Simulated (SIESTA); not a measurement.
# Energy of HfS along an even scaling of the cell

System: HfS (P-6m2, 2 atoms in the cell).
Method: Kohn-Sham DFT of a periodic cell, LDA, PseudoDojo 0.4 standard, converted to PSML, no spin polarisation (SIESTA 5.4.2).

The 7 runs differ only in the geometry, by an even scaling of the cell at fixed fractional positions. The structure derives from a Materials Project entry.

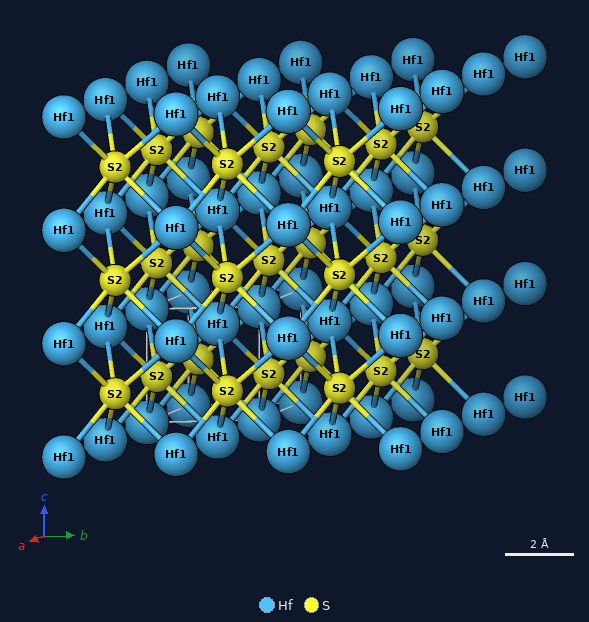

Figure 1. The structure of run 4 (ball-and-stick view of the cell of the calculation, repeated 3 × 3 × 3, seen slightly off an axis; atoms are numbered from 1 in the order of the input). An atom can appear more than once, as a periodic image.

**Input of run 4**
```
SystemName                      HfS
SystemLabel                     HfS
NumberOfSpecies                 2
NumberOfAtoms                   2
%block ChemicalSpeciesLabel
  1  72 Hf
  2  16 S
%endblock ChemicalSpeciesLabel

LatticeConstant                 1.0 Ang
%block LatticeVectors
     3.3851959966     0.0000000000     0.0000000000
    -1.6925979983     2.9316657298     0.0000000000
     0.0000000000     0.0000000000     3.4292359600
%endblock LatticeVectors
AtomicCoordinatesFormat         Fractional
%block AtomicCoordinatesAndAtomicSpecies
     0.0000000000     0.0000000000     0.0000000000  1  Hf
     0.6666666667     0.3333333333     0.5000000000  2  S
%endblock AtomicCoordinatesAndAtomicSpecies

%block kgrid.MonkhorstPack
    9   0   0  0.0
    0   9   0  0.0
    0   0   8  0.0
%endblock kgrid.MonkhorstPack
XC.Functional                   LDA
XC.Authors                      PW92
PAO.BasisSize                   DZP
PAO.EnergyShift                 0.003 Ry
Mesh.Cutoff                     800 Ry
OccupationFunction              FD
ElectronicTemperature           0.05 eV
MaxSCFIterations                120
SCF.MustConverge                false
SCF.Mixer.Method                Pulay
SCF.Mixer.Weight                0.25
SCF.Mixer.History               8
SCF.DM.Tolerance                5.0e-05
SCF.H.Tolerance                 1.0e-03 eV
WriteForces                     true
Charge.Mulliken                 end
%block PAO.Basis
  Hf 5
  n=5 0 2
    3.241 0.000
  n=6 0 2
    8.098 0.000
  n=5 1 2
    3.929 0.000
  n=6 1 1
    8.098
  n=5 2 2
    7.811 0.000
%endblock PAO.Basis
```

Command:
```bash
siesta < HfS.fdf > HfS.out 2>&1
```

Run 6 differs from it as follows:
```diff
-     3.3851959966     0.0000000000     0.0000000000
-    -1.6925979983     2.9316657298     0.0000000000
-     0.0000000000     0.0000000000     3.4292359600
+     3.4297431577     0.0000000000     0.0000000000
+    -1.7148715789     2.9702447030     0.0000000000
+     0.0000000000     0.0000000000     3.4743626608
```

**Results, with one run withheld**

| run | volume per atom (Å³) | free energy per atom, from the lowest run given (meV) | pressure (GPa) |
| --- | --- | --- | --- |
| 1 | 15.995 | 3.80 | 3.84 |
| 2 | 16.336 | 0.00 | −0.18 |
| 3 | 16.676 | 4.31 | −3.80 |
| 4 | 17.016 | 15.87 | −7.00 |
| 5 | 17.357 | 33.85 | −9.85 |
| 6 | 17.697 | ? | ? |
| 7 | 18.037 | 86.40 | −14.68 |

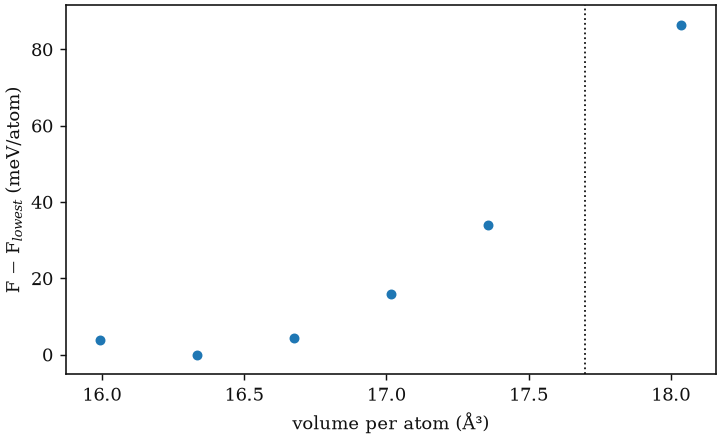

Figure 2. Free energy per atom of the runs given; the dotted line marks run 6.

What should run 6 give?

A cubic polynomial in V^(−2/3) (the Birch–Murnaghan form), fitted to the 6 runs given, misses them by at most 0.02 meV per atom. With x = V^(−2/3) − 0.15196 Å⁻², it reads F = 10.469 − 6009.3 x + 8.5673e+05 x² + 1.4242e+06 x³ (meV per atom). At run 6 it gives 57.57 meV per atom, and the run itself gives 57.58. The slope of the fit gives a pressure −dF/dV of −12.42 GPa there, and the run prints −12.41 GPa. The fit has its minimum at 16.318 Å³ per atom, where V d²F/dV² gives 184 GPa. Cell shape and fractional positions are held, so this is the stiffness under even scaling; the relaxed bulk modulus wasn't computed.

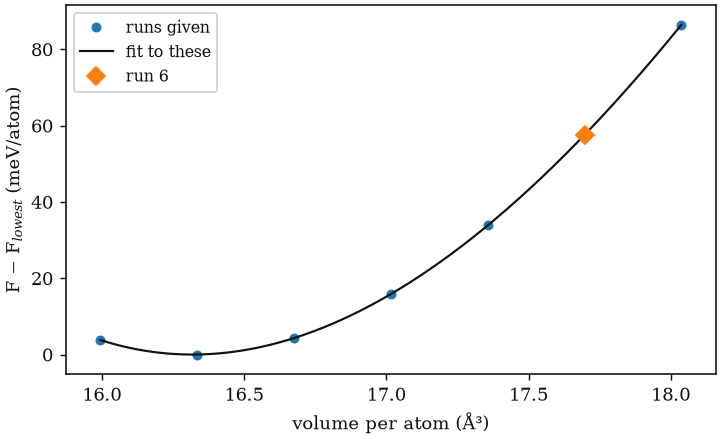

Figure 3. The fit and the withheld run.

**Some lines of the output (run 6)**
```
[...]
outcell: Cell volume (Ang**3)        :     35.3939
stepf: Fermi-Dirac step function
siesta: Etot    =     -1839.020779
siesta: FreeEng =     -1839.021793
        iscf     Eharris(eV)        E_KS(eV)     FreeEng(eV)     dDmax    Ef(eV) dHmax(eV)
siesta: E_KS(eV) =            -1839.7276
siesta: E_KS - E_eggbox =     -1839.7276
siesta: Etot    =     -1839.727613
siesta: FreeEng =     -1839.728692
siesta:         Fermi =      -4.005837
siesta: Cell volume =         35.393945 Ang**3
    Orbital volume contribution        =           2.105267 eV
```

Notes: Points of doubt noted for this run: mulliken charges of long orbitals. Spin–orbit coupling is left out, which matters for Hf. With a small basis of atomic orbitals these values can differ much from converged plane-wave results.

Run times: 7 timed runs behind this (LDA single point; inputs of 2 atoms) took 52 to 57 s of wall time each (median 55 s), on one thread of Arm Neoverse V1. Launch command of the longest: `siesta HfS.fdf > HfS.out 2>&1`. The hosts were shared with other jobs.
